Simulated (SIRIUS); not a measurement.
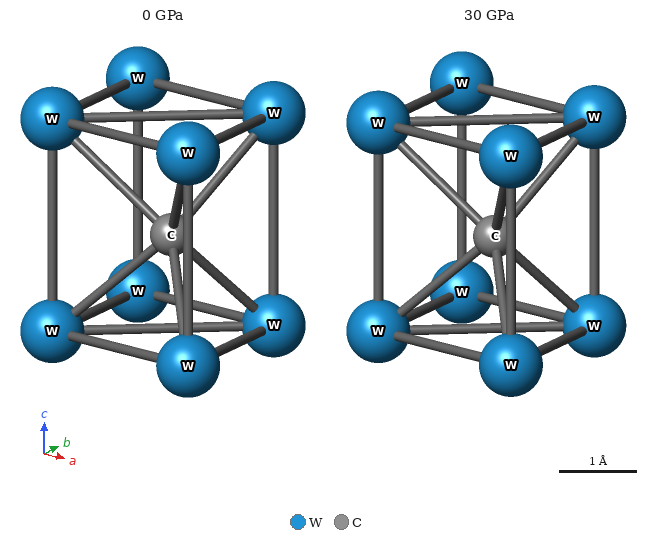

A crystal of WC (set up in P-6m2), relaxed (cell and atoms) at several target pressures. The picture shows the first and the last member. The picture is a ball-and-stick view of the cell of the calculation, seen slightly off an axis.

Computed with SIRIUS 7.10.0: PBE, dojo-sr-pbe-0.4.1-standard. Settings: plane-wave cutoff 1127 eV; k-point mesh 5 × 5 × 5; occupations fermi-dirac; smearing width 0.05 eV; optimiser BFGS; no spin polarisation.

```tsv
pressure (GPa)	volume (Å³/atom)	a (Å)	c (Å)
0	10.541	2.927	2.841
5	?	?	?
10	10.280	2.900	2.822
20	10.056	2.878	2.803
30	9.854	2.857	2.788
```

Q: Fill in the missing row.

A: Murnaghan's form V = V₀(1 + B′P/B₀)^(−1/B′), with V₀ = 10.541 Å³ from the row at zero pressure, fits the other rows with B₀ = 377 GPa and B′ = 4.83 (largest miss 0.001 Å³). At 5 GPa it gives 10.541 × (1 + 4.83 × 5/377)^(−1/4.83) = 10.406 Å³ per atom. The calculation gives 10.410 Å³/atom (a = 2.914 Å, c = 2.831 Å). The estimate is 0.004 Å³/atom too low. From the first member to the last: W–W 2.927 → 2.857 Å, W–W 2.841 → 2.788 Å, C–W 2.208 → 2.160 Å.

The whole series:

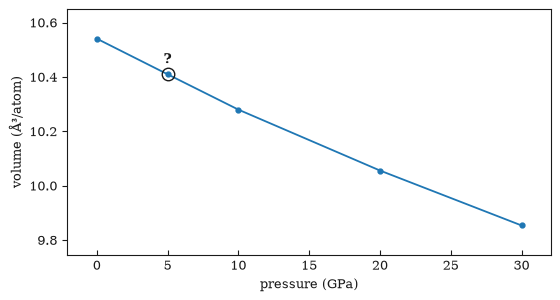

Whether another phase lies lower wasn't checked.

Cost: 5 timed runs behind this (PBE cell relaxation; inputs of 2 atoms) took 32 to 54 s of wall time each (median 43 s), on one thread of Arm Neoverse V2. The hosts were shared, so the times are rough.
